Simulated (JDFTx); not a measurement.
# A series of single points on PbSe

System: PbSe (Fm-3m, 2 atoms in the cell).
Method: Kohn-Sham DFT of a periodic cell, PBE, PseudoDojo-SR-PBE-0.5-standard + PseudoDojo-SR-PBE-0.4.1-standard, no spin polarisation (JDFTx 1.7.0 (patched build)).

The 7 runs differ only in the geometry, by an even scaling of the cell at fixed fractional positions. The structure derives from an entry of the Crystallography Open Database.

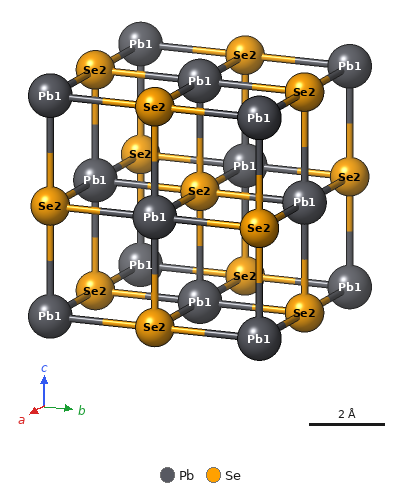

Figure 1. The structure of run 4 (ball-and-stick view of the cell 4 times as large as that of the calculation, set on its symmetry axes, seen slightly off an axis; atoms are numbered from 1 in the order of the input).

**Input of run 4**
```
lattice \
    0.0000000000     5.7837902633     5.7837902633 \
    5.7837902633     0.0000000000     5.7837902633 \
    5.7837902633     5.7837902633     0.0000000000
coords-type Lattice
ion Pb     0.0000000000     0.0000000000     0.0000000000 1
ion Se     0.5000000000     0.5000000000     0.5000000000 1

ion-species pseudo/Pb.upf
ion-species pseudo/Se.upf
elec-cutoff 43 344
elec-ex-corr gga-PBE
kpoint-folding 8 8 8
elec-smearing Fermi 0.0018374661
elec-n-bands 22
electronic-SCF nIterations 100 energyDiffThreshold 1e-09
electronic-minimize nIterations 30 energyDiffThreshold 1e-7
forces-output-coords Cartesian

dump-name run.$VAR
dump End Ecomponents EigStats BandEigs Kpoints Forces Stress
```

Command:
```bash
jdftx -c 1 -i PbSe.in -o PbSe.out
```

Lattice vectors (Å) and fractional positions of run 4:
```
   0.000000    3.060650    3.060650
   3.060650    0.000000    3.060650
   3.060650    3.060650    0.000000
Pb  0.000000  0.000000  0.000000
Se  0.500000  0.500000  0.500000
```

Run 3 differs from it as follows:
```diff
-    0.0000000000     5.7837902633     5.7837902633 \
-    5.7837902633     0.0000000000     5.7837902633 \
-    5.7837902633     5.7837902633     0.0000000000
+    0.0000000000     5.7449717094     5.7449717094 \
+    5.7449717094     0.0000000000     5.7449717094 \
+    5.7449717094     5.7449717094     0.0000000000
```

**Results, with one run withheld**

```tsv
run	volume per atom (Å³)	free energy per atom, from the lowest run given (meV)	pressure (GPa)	gap on the mesh (eV)
1	26.951	56.06	6.40	0.07
2	27.524	35.78	4.94	0.15
3	28.097	?	?	?
4	28.671	9.70	2.42	0.30
5	29.244	3.00	1.33	0.36
6	29.818	0.00	0.35	0.42
7	30.391	0.33	−0.53	0.47
```

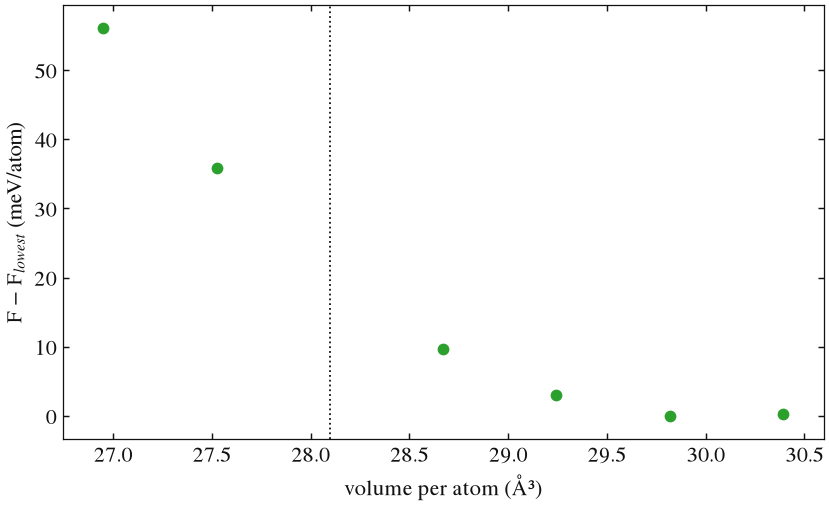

Figure 2. Free energy per atom of the runs given; the dotted line marks run 3.

Estimate the energy of run 3 from the others.

A cubic polynomial in V^(−2/3) (the Birch–Murnaghan form), fitted to the 6 runs given, misses them by under 0.01 meV per atom. With x = V^(−2/3) − 0.10662 Å⁻², it reads F = 8.9175 + 5846.7 x + 9.3492e+05 x² + 9.3626e+05 x³ (meV per atom). At run 3 it gives 20.49 meV per atom, and the run itself gives 20.49. The slope of the fit gives a pressure −dF/dV of 3.62 GPa there, and the run prints 3.62 GPa. The fit has its minimum at 30.042 Å³ per atom, where V d²F/dV² gives 47 GPa: the bulk modulus at this level, since symmetry fixes the shape and the positions. The gap on the mesh goes, without turning, from 0.07 eV in run 1 to 0.47 eV in run 7; run 3 has 0.23 eV. These are gaps of this functional on this mesh, which can miss the band edges; they aren't the measured gap.

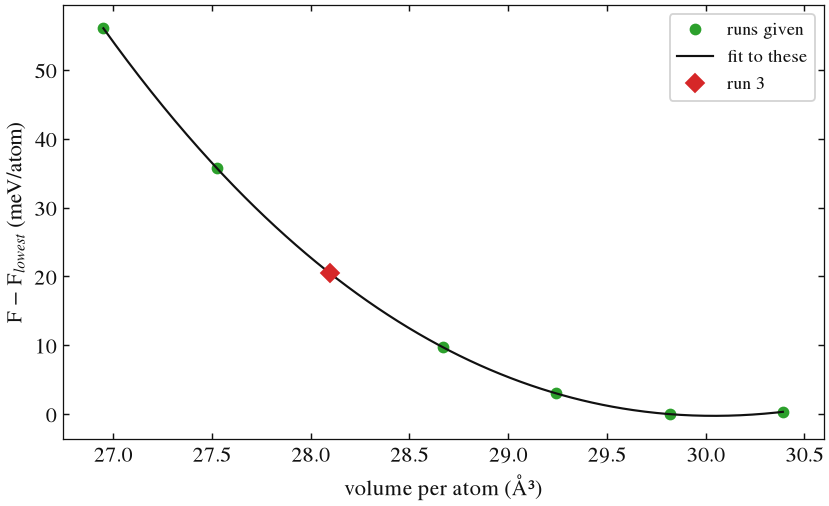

Figure 3. The fit and the withheld run.

**Some lines of the output (run 3)**
```
[...]
unit cell volume = 379.222
     Etot =     -171.7500319862658102
        F =     -171.7500498064983958
	HOMO-LUMO gap: +0.008359
	Optical gap  : +0.008359 at state 4 ( [ +0.000000 +0.000000 +0.500000 ] spin 0 )
```

Notes: Spin–orbit coupling is left out, which matters for Pb.

Cost: 7 timed runs behind this (PBE equation of state; inputs of 2 atoms) needed 2.3 to 3 min of wall time each (median 3 min), on one thread of Arm Neoverse V1. The hosts were shared, so the times are rough.
